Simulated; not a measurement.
**B$_{3}$H$_{10}$N$_{3}$: geometry relaxation (part 2 of 3)**

The same run, continued: B$_{3}$H$_{10}$N$_{3}$ (16 atoms in the cell); DFT PBE, scalar-relativistic, plane waves, PAW, no spin polarisation; cutoff 420 eV, 1×1×8 k-mesh, Gaussian smearing of 0.05 eV. The structure derives from a Materials Project entry. It belongs to a series of runs on one base structure; here: wire along [0 0 1], 6 atoms a period, capped with H.

Geometry of the input (Å; fractional positions):
```
12.2000  0.0000  0.0000
0.0000  13.2000  0.0000
0.0000  0.0000  4.2245
B  0.5523  0.5067  0.9998
B  0.5523  0.3950  0.4998
B  0.4477  0.5626  0.4998
N  0.5523  0.5067  0.6252
N  0.5523  0.3950  0.1252
N  0.4477  0.5626  0.1252
H  0.6318  0.5491  0.0950
H  0.4728  0.3526  0.5950
H  0.6318  0.3526  0.5950
H  0.3682  0.5202  0.5950
H  0.4477  0.6474  0.5950
H  0.6205  0.5431  0.5436
H  0.4842  0.3586  0.0436
H  0.6205  0.3586  0.0436
H  0.3795  0.5262  0.0436
H  0.4477  0.6353  0.0436
```

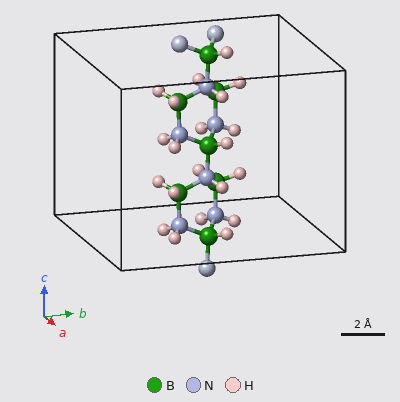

The geometry at step 8 of the log (ball-and-stick view of the 2 repeat of the cell, with the vacuum cut short, seen slightly off an axis; neighbours outside the cell are drawn fainter).

## The program's output, continued
```
SCF iter   1: F=—  HF=-1784.725797 eV  |F-HF|=—  |Δ(HF+E_count)|=         —  Δρ=2.27e-4  dr2=3.58e-5  ethr=3.46e-7  ⟨swp⟩=5.4  Hψ=1598  notcnv=0
preconditioner: auto → Resta (q_TF=auto, 1.643 Å⁻¹)  ε∞=1.4  [insulator: Δε(μ)=5.403 eV  Ē_g=13.687 eV  σ=0.050 eV  W_gap=1.00  n_scr=54 (ndim 8)  ℏωp=8.1 eV  f_vac=0.784  D(μ)=0.00/eV (n_scr^D=0)  ε∞_Penn≈1.4  vacuum switching on, ρ_ref=1.4e-2 e/Å³]
SCF iter   2: F=—  HF=-1784.729962 eV  |F-HF|=—  |Δ(HF+E_count)|=   4.16e-3  Δρ=1.14e-4  dr2=9.09e-6  ethr=1.05e-7  ⟨swp⟩=2.4  Hψ=315  notcnv=0
SCF iter   3: F=—  HF=-1784.731888 eV  |F-HF|=—  |Δ(HF+E_count)|=   1.93e-3  Δρ=2.90e-5  dr2=2.77e-6  ethr=2.67e-8  ⟨swp⟩=2.8  Hψ=342  notcnv=0
SCF iter   4: F=—  HF=-1784.732067 eV  |F-HF|=—  |Δ(HF+E_count)|=   1.79e-4  Δρ=3.31e-6  dr2=3.25e-8  ethr=8.15e-9  ⟨swp⟩=2.0  Hψ=289  notcnv=0  defer=3
SCF iter   5: F=—  HF=-1784.732069 eV  |F-HF|=—  |Δ(HF+E_count)|=   1.80e-6  Δρ=1.01e-6  dr2=6.11e-9  ethr=9.55e-11  ⟨swp⟩=2.0  Hψ=232  notcnv=0  defer=3
SCF iter   6: F=—  HF=-1784.732069 eV  |F-HF|=—  |Δ(HF+E_count)|=   1.70e-8  Δρ=3.27e-7  dr2=6.25e-10  ethr=1.80e-11  ⟨swp⟩=2.0  Hψ=237  notcnv=0  defer=3
SCF iter   7: F=-1784.732069 eV  HF=-1784.732069 eV  |F-HF|=4.33e-9  |Δ(HF+E_count)|=   2.28e-8  Δρ=7.44e-8  dr2=1.87e-11  ethr=1.00e-12  ⟨swp⟩=13.2  Hψ=1278  notcnv=0
SCF 7 converged in 7 iterations: F = -1784.732069 eV  dr2 = 1.87e-11
relax step   7: F+E_penalty+E_count = -1784.73206931 eV  Δ(F+E_penalty+E_count) = -2.882e-2 eV  max|allowed force component| = 1.127e-2 eV/Å  Δτ_max = 0.0000 Å  P = +0.032 GPa  Ω = 714.122 Å³  fix = [a, b, alpha, beta, gamma]  reactions: a +0.001, b -0.004 GPa; alpha -0.000, beta -0.000, gamma -0.005 GPa/rad  stress off target by 9.81e-2 GPa on what of the cell is left free  SCF on the basis re-selected at this cell (its energy is not comparable with the rows above)  (7 SCF iters)
basis re-selected at this cell: Δ(F+E_penalty+E_count) = -2.882e-2 eV, ΔP = +0.045 GPa vs the last step (what re-selecting the basis moved, of the pressure what is left beyond the Pulay correction that the steps carried, after the strain that the cell walked since its last selection, with what the two solves' SCF thresholds leave and, on support functions, any second-order correction that the steps lacked; it is no measure of the basis error at this ecutwfc). This SCF's stress stands 9.81e-2 GPa from its target on what of the cell is left free (relax.cell.stress_tol is 3.00e-2 GPa) and its largest allowed force component is 1.13e-2 eV/Å (relax.f_tol is 2.00e-2 eV/Å): not within both, so this SCF does not close the relaxation
Crystal: 16 atoms, lattice volume = 715.709 Å³
Basis set: ecut = 420 eV, 14019 PW (Γ), exchange–correlation on 180×180×60 points (8 copies of the dense FFT grid, shifted against one another)
iter 1 solved again at ethr=8.48e-7 eV; its pass at ethr=3.10e-3 eV (dr2=2.88e-4 eV) is discarded
SCF iter   1: F=—  HF=-1784.731851 eV  |F-HF|=—  |Δ(HF+E_count)|=         —  Δρ=2.90e-4  dr2=3.28e-4  ethr=8.48e-7  ⟨swp⟩=2.6  Hψ=660  notcnv=0
preconditioner: auto → Resta (q_TF=auto, 1.642 Å⁻¹)  ε∞=1.3  [insulator: Δε(μ)=5.427 eV  Ē_g=13.731 eV  σ=0.050 eV  W_gap=1.00  n_scr=54 (ndim 8)  ℏωp=8.1 eV  f_vac=0.784  D(μ)=0.00/eV (n_scr^D=0)  ε∞_Penn≈1.3  vacuum switching on, ρ_ref=1.4e-2 e/Å³]
SCF iter   2: F=—  HF=-1784.731805 eV  |F-HF|=—  |Δ(HF+E_count)|=   4.61e-5  Δρ=1.39e-4  dr2=5.99e-5  ethr=8.48e-7  ⟨swp⟩=2.2  Hψ=243  notcnv=0
SCF iter   3: F=—  HF=-1784.731747 eV  |F-HF|=—  |Δ(HF+E_count)|=   5.79e-5  Δρ=4.33e-5  dr2=1.25e-5  ethr=1.76e-7  ⟨swp⟩=2.0  Hψ=235  notcnv=0
SCF iter   4: F=—  HF=-1784.731790 eV  |F-HF|=—  |Δ(HF+E_count)|=   4.30e-5  Δρ=8.43e-6  dr2=2.67e-7  ethr=3.69e-8  ⟨swp⟩=2.0  Hψ=240  notcnv=0
SCF iter   5: F=—  HF=-1784.731791 eV  |F-HF|=—  |Δ(HF+E_count)|=   1.61e-7  Δρ=2.47e-6  dr2=3.53e-8  ethr=7.85e-10  ⟨swp⟩=2.0  Hψ=250  notcnv=0
SCF iter   6: F=-1784.731791 eV  HF=-1784.731791 eV  |F-HF|=7.03e-10  |Δ(HF+E_count)|=   2.33e-9  Δρ=7.73e-7  dr2=3.47e-9  ethr=7.08e-11  ⟨swp⟩=14.6  Hψ=1263  notcnv=0
SCF 8 converged in 6 iterations: F = -1784.731791 eV  dr2 = 3.47e-9
  greatest PAW one-centre occupation: 0.794 electrons in one spin orbital (limit 2), on the N atom at site 4 (counted from 0), in its partial waves of l = 0
relax step   8: F+E_penalty+E_count = -1784.73179054 eV  Δ(F+E_penalty+E_count) = +2.788e-4 eV  max|allowed force component| = 7.997e-3 eV/Å  Δτ_max = 0.0042 Å  P = +0.009 GPa  Ω = 715.709 Å³  energy of the carried Pulay correction = -9.050e-4 eV  fix = [a, b, alpha, beta, gamma]  reactions: a +0.002, b +0.004 GPa; alpha +0.000, beta +0.000, gamma +0.002 GPa/rad  (6 SCF iters, dr2 threshold 2.41e-8 eV, accepted)
iter 1 solved again at ethr=2.78e-7 eV; its pass at ethr=3.10e-3 eV (dr2=9.44e-5 eV) is discarded
SCF iter   1: F=—  HF=-1784.731648 eV  |F-HF|=—  |Δ(HF+E_count)|=         —  Δρ=2.24e-5  dr2=1.28e-7  ethr=2.78e-7  ⟨swp⟩=5.2  Hψ=1610  notcnv=0
preconditioner: auto → Resta (q_TF=auto, 1.642 Å⁻¹)  ε∞=1.3  [insulator: Δε(μ)=5.424 eV  Ē_g=13.712 eV  σ=0.050 eV  W_gap=1.00  n_scr=54 (ndim 8)  ℏωp=8.1 eV  f_vac=0.783  D(μ)=0.00/eV (n_scr^D=0)  ε∞_Penn≈1.3  vacuum switching on, ρ_ref=1.4e-2 e/Å³]
SCF iter   2: F=—  HF=-1784.732178 eV  |F-HF|=—  |Δ(HF+E_count)|=   5.30e-4  Δρ=1.12e-5  dr2=3.66e-8  ethr=3.77e-10  ⟨swp⟩=3.0  Hψ=315  notcnv=0
SCF iter   3: F=—  HF=-1784.732413 eV  |F-HF|=—  |Δ(HF+E_count)|=   2.35e-4  Δρ=4.53e-6  dr2=6.86e-9  ethr=1.08e-10  ⟨swp⟩=2.4  Hψ=289  notcnv=0
SCF iter   4: F=—  HF=-1784.732499 eV  |F-HF|=—  |Δ(HF+E_count)|=   8.60e-5  Δρ=5.73e-7  dr2=5.87e-10  ethr=2.02e-11  ⟨swp⟩=3.0  Hψ=293  notcnv=0
SCF iter   5: F=—  HF=-1784.732503 eV  |F-HF|=—  |Δ(HF+E_count)|=   3.95e-6  Δρ=9.75e-8  dr2=7.14e-11  ethr=1.73e-12  ⟨swp⟩=2.6  Hψ=264  notcnv=0
SCF iter   6: F=-1784.732503 eV  HF=-1784.732503 eV  |F-HF|=3.22e-9  |Δ(HF+E_count)|=   1.41e-7  Δρ=4.38e-8  dr2=1.44e-11  ethr=1.00e-12  ⟨swp⟩=16.8  Hψ=1352  notcnv=0
SCF 9 converged in 6 iterations: F = -1784.732503 eV  dr2 = 1.44e-11
relax step   9: F+E_penalty+E_count = -1784.73250315 eV  Δ(F+E_penalty+E_count) = -7.126e-4 eV  max|allowed force component| = 8.032e-3 eV/Å  Δτ_max = 0.0000 Å  P = +0.009 GPa  Ω = 715.709 Å³  fix = [a, b, alpha, beta, gamma]  reactions: a +0.002, b +0.004 GPa; alpha +0.000, beta +0.000, gamma +0.002 GPa/rad  stress off target by 2.27e-2 GPa on what of the cell is left free  SCF on the basis re-selected at this cell (its energy is not comparable with the rows above)  (6 SCF iters)
```

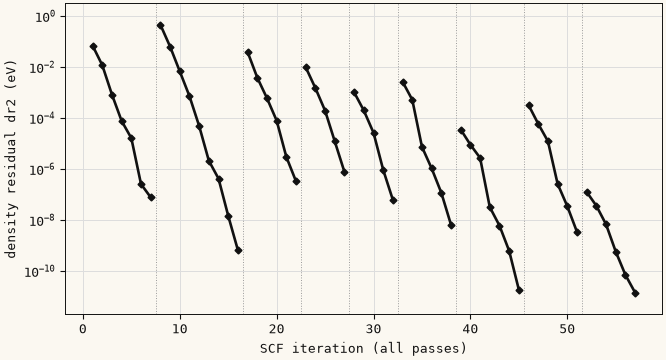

Convergence of the self-consistent field: density residual dr2 against the SCF iteration. The dotted lines part the SCF passes of the relaxation: geometry steps, rejected trials and re-solves on a re-selected basis. The 9 passes take 5 to 9 iterations each, 57 in all.

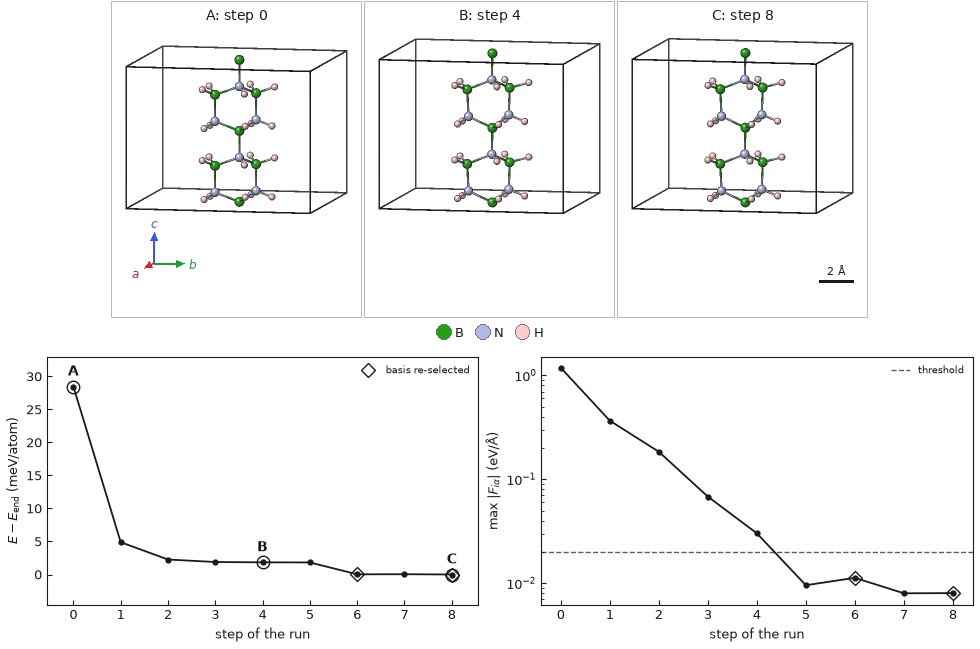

Frames of the relaxation (ball-and-stick view of the 2 repeat of the cell, with the vacuum cut short, seen slightly off an axis) above the curves, on which the letters mark them (the first geometry is step 0 here and step 1 in the log).

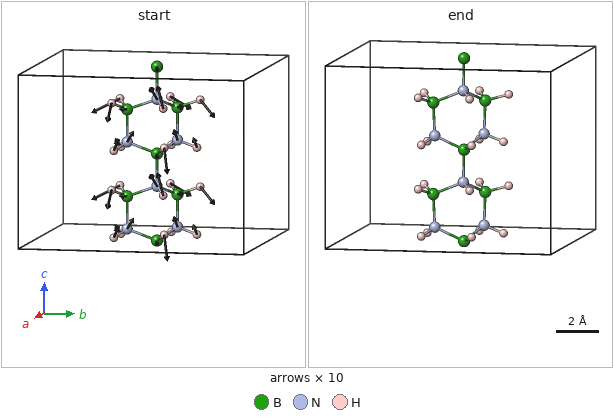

Before (left) and after (right) the relaxation, at one scale (ball-and-stick view of the 2 repeat of the cell, with the vacuum cut short, seen slightly off an axis). The black arrows give the displacements (without the part carried along by the change of the cell), magnified 10 times. Over 6 geometry steps the energy falls by 28.4 meV per atom. The largest force component goes from 1.2 to 0.008 eV/Å. The largest moves relative to the cell, 0.16 Å, are those of H8 and H10. Largest moves by element: H 0.16 Å, N 0.12 Å, B 0.04 Å. Along the periodic axis the drawn cell goes c 8.449 → 8.889 Å (+5.2 %). Among the contacts that change: B2–N5 1.583 → 1.611 Å, B1–H7 1.190 → 1.218 Å, B1–N4 1.583 → 1.592 Å, B1–N5 1.567 → 1.576 Å. Among the angles that change: B1–N5–B2 109.8° → 116.9°, B1–N4–H12 109.8° → 103.5°, H13–N5–H14 109.2° → 103.3°. The energy change given includes the shifts at the re-selections in mid-walk, which come without any move. A last SCF at the same geometry on a re-selected plane-wave basis shifts the energy by next to nothing (0.0 meV per atom). (Atoms are counted from 1 in the order of the input.)

```
basis re-selected at this cell: Δ(F+E_penalty+E_count) = -7.126e-4 eV, ΔP = +0.001 GPa vs the last step (what re-selecting the basis moved, of the pressure what is left beyond the Pulay correction that the steps carried, after the strain that the cell walked since its last selection, with what the two solves' SCF thresholds leave and, on support functions, any second-order correction that the steps lacked; it is no measure of the basis error at this ecutwfc). This SCF's stress stands 2.27e-2 GPa from its target on what of the cell is left free (relax.cell.stress_tol is 3.00e-2 GPa) and its largest allowed force component is 8.03e-3 eV/Å (relax.f_tol is 2.00e-2 eV/Å): within both
WARN: The output density's exchange-correlation potential varies sharply where the density is thin. Do not read a vacuum level from v_tot or v_xc, or from such a field of the output density. On a cell that repeats whose density bears no net charge and no dipole along the vacuum's axis use v_es (v_loc + v_h of the components); under efield.dipole_correction with no amplitude use v_es + v_field, which holds any external_charges[].barrier, or the levels of the report's work_function block, which leave it out; under a non-zero efield.amplitude the vacuum is tilted and has no level; on a cell that repeats and bears such a dipole with no correction it is tilted too, and efield.dipole_correction with no amplitude gives each side of its ramp a level where efield: is served; in a cell that repeats whose density bears a net charge (total_charge, or a fill off its count) it is curved and has none; of a slab under crystal.periodic whose density bears no net charge use v_es, which has a level on each side, short of where the two are joined; of another it falls or rises all the way out and has none; of a slab beside external_charges read slab_vacuum_level instead, which it has where they leave it neutral. The grid or the basis barely resolves most such structure, and the values can differ between equally converged runs; as a rule a tighter scf.convergence.dr2_threshold does not remove it. Where the density itself ripples (under the LDA too) a higher basis.ecutwfc lessens it. The files hold the spikes' plane waves up to the density's cutoff. Files: v_tot_of_output_density and the like, and their columns of v_z.tsv (output.write_potential); v_xc_of_output_density and the like, and their columns of v_comp_z.tsv (output.write_potential_components). Measured: with its Gaussian average of σ = 0.25 Å subtracted twice, the exchange-correlation potential is over 0.1 eV at 185 of the grid points where the equally averaged density (valence and model cores) is under 1e-3 e/Å³, and 0.367 eV at the most among them, at an averaged density of 9.6e-7 e/Å³. The input density's (outcome.potential() and, of a run that writes arrays, v_tot and v_xc) is over 0.1 eV, so measured, at 117 points of its own thin density, 0.315 eV at the most. See output.write_potential in the manual, Limitations
SCF converged after 6 iterations
Free energy (F): -1784.732503 eV
Harris-Foulkes:  -1784.732503 eV  (|F-HF|=3.22e-9)
Internal energy: -1784.732503 eV  (E = F + TS)
E sigma→0 (E₀):  -1784.732503 eV
Fermi energy:    -2.584715 eV
--- Per-component energies (eV) ---
  E_band       = -382.060398
  E_kinetic    = 687.411834
  E_local      = -6983.145172  (includes V_loc(G=0)·N_el)
  E_nonlocal   = 187.564493
  E_hartree    = 3129.923831
  E_xc         = -366.537169
  E_vxc        = -459.166705  (∫ρ·V_xc dr)
  E_paw        = -625.192485  (= ΣΔE_a)
  E_vpaw       = -74.559404  (= ΣTr[D̂ρ^β])
  E_aug_tail   = -0.013086  (compensation charges beyond the density's cutoff)
  E_ewald      = 2185.255251
  E_smearing   = -0.000000  (= −TS)
  E_closure    = -0.000000  (closes the sum)
  Σ components = -1784.732503   (vs F -1784.732503, Δ=0.00e0)
--- Forces (eV/Å), atoms counted from 1 ---
  atom   1  B      0.00803236     0.00445759     0.00310984
  atom   2  B      0.00568063    -0.00024294     0.00219955
  atom   3  B      0.00234428     0.00488198     0.00226421
  atom   4  N     -0.00766998    -0.00431276     0.00000196
  atom   5  N     -0.00501247     0.00047750    -0.00605583
  atom   6  N     -0.00194479    -0.00415915    -0.00613042
  atom   7  H     -0.00104699    -0.00059754    -0.00120948
  atom   8  H      0.00096432     0.00064787    -0.00125756
  atom   9  H     -0.00277495    -0.00092469    -0.00106294
  atom  10  H      0.00102051     0.00052473    -0.00135169
  atom  11  H     -0.00227635    -0.00197929    -0.00095908
  atom  12  H      0.00420472     0.00243043     0.00010584
  atom  13  H      0.00033807    -0.00323927     0.00296996
  atom  14  H      0.00255654    -0.00365979     0.00219210
  atom  15  H     -0.00265576     0.00185504     0.00292658
  atom  16  H     -0.00176036     0.00383997     0.00225683
  max |Σ_I F_I| component: 3.17e-7 eV/Å
--- Stress (GPa, compression-positive) ---
        0.001508      -0.001991      -0.000363
       -0.001992       0.003897      -0.000179
       -0.000364      -0.000178       0.022660
  P = ⅓ Tr σ = 0.0094 GPa (0.094 kbar)
--- Band table (eV; the first three rows and the last of 5) ---
  k-point 0: bands = ["-22.2233", "-21.1138", "-19.9513", "-12.4563", "-12.2180", "-11.9351", "-11.5566", "-11.0476", "-10.6732", "-9.6219", "-9.1792", "-8.5327", "-6.9713", "-6.6923", "-6.2274", "-5.3079", "-5.3004", "0.1309", "0.5399", "0.7311", "0.9569", "1.2504", "1.5507", "1.8301", "1.9983", "2.4901", "2.7539", "2.9181", "3.0058", "3.6750", "3.7146", "3.9225", "4.0756"]
  k-point 1: bands = ["-22.1797", "-21.1064", "-20.0266", "-12.5647", "-12.3678", "-11.6225", "-11.5573", "-11.2552", "-10.6455", "-9.4169", "-8.9619", "-8.6354", "-6.9118", "-6.6742", "-6.3173", "-5.4045", "-5.3767", "0.2068", "0.6302", "0.8125", "1.0611", "1.3525", "1.6477", "1.9397", "2.1159", "2.5689", "2.8630", "3.0240", "3.1429", "3.7508", "3.8337", "3.9764", "4.0607"]
  k-point 2: bands = ["-22.0613", "-21.0883", "-20.2203", "-12.7442", "-12.2891", "-11.9622", "-11.4821", "-11.3320", "-10.2413", "-9.2150", "-8.7708", "-8.3860", "-6.9492", "-6.5811", "-6.5077", "-5.6488", "-5.5614", "0.4028", "0.8946", "1.0259", "1.3621", "1.6545", "1.9011", "2.2565", "2.4428", "2.7773", "3.0730", "3.2506", "3.4451", "3.6186", "3.7295", "3.9720", "4.1856"]
  k-point 4: bands = ["-21.8411", "-21.0623", "-20.5444", "-12.7178", "-12.4004", "-12.0520", "-11.9836", "-11.2699", "-9.5739", "-8.9680", "-8.4580", "-7.8562", "-7.1207", "-6.6934", "-6.5802", "-6.0746", "-5.8341", "0.8617", "1.2646", "1.4554", "2.0130", "2.3416", "2.6820", "2.8201", "2.9227", "2.9855", "3.0986", "3.1416", "3.4514", "3.6664", "3.7224", "3.8322", "3.9183"]
```

Timing: a run of the PBE cell relaxation behind this (16 atoms in its input) needed 57 s (wall time) on 4 threads of Intel Xeon at 2.7 GHz, with a peak memory of 0.95 GiB. The command was `dft run input.yaml --threads 4 --pin off --max-ram 11264MiB --backend cpu --events-out ev --progress --plain --runs-dir out`. The host was shared, and the program was a development build.
